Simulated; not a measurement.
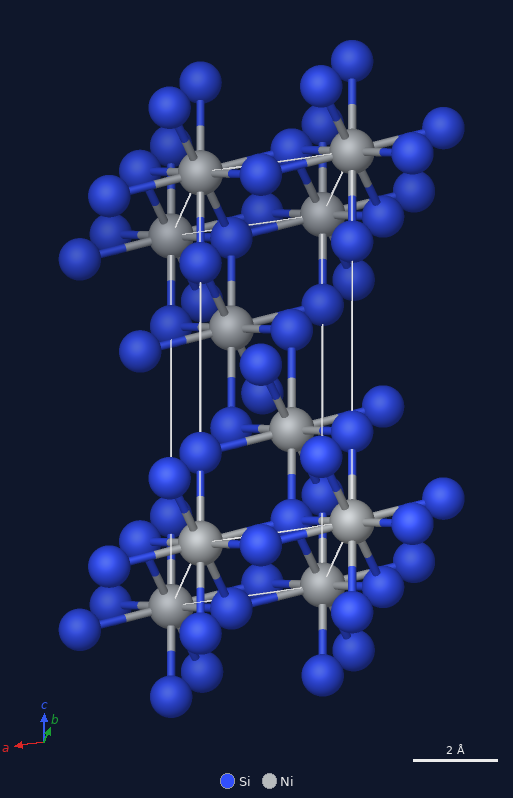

View from a general direction, drawn as a ball-and-stick model. The wireframe shows the conventional unit cell. Some atoms of the next cells are drawn as well.

Si2Ni, space group P-3m1 (No. 164), a = 3.85 Å, b = 3.85 Å, c = 9.68 Å, α = 90.00°, β = 90.00°, γ = 120.00°.

Results below were computed with DFT PBE, scalar-relativistic, plane waves, PAW; the settings were a basis cut at 420 eV, k-points about 0.13 Å⁻¹ apart, Gaussian smearing of 0.15 eV, no spin polarisation (a spin-restricted run, not always the ground state).

What is the electronic character?

No gap: in this calculation bands cross the Fermi level.

Would the cell expand or shrink if it could?

The computed pressure is -2.6 GPa (stretched: it would shrink).

Its origin is a structure as deposited in the Crystallography Open Database. The crystal was then opened or pressed together across a cut. It went into a calculation with the program.

At this level of theory the run's own cell isn't at rest (forces up to 0.8 eV/Å), so its distances can differ from those at equilibrium, the more so the softer the solid.

The PBE single point behind this (9 atoms in its input) took 25 s (wall time) on 2 threads of Arm Neoverse V1, with a peak memory of 0.67 GiB. Command: `dft run input.yaml --threads 2 --pin off --max-ram 5120MiB --backend cpu --events-out ev --progress --plain --runs-dir out`. The host was shared, so the time is rough. The program was a development build.
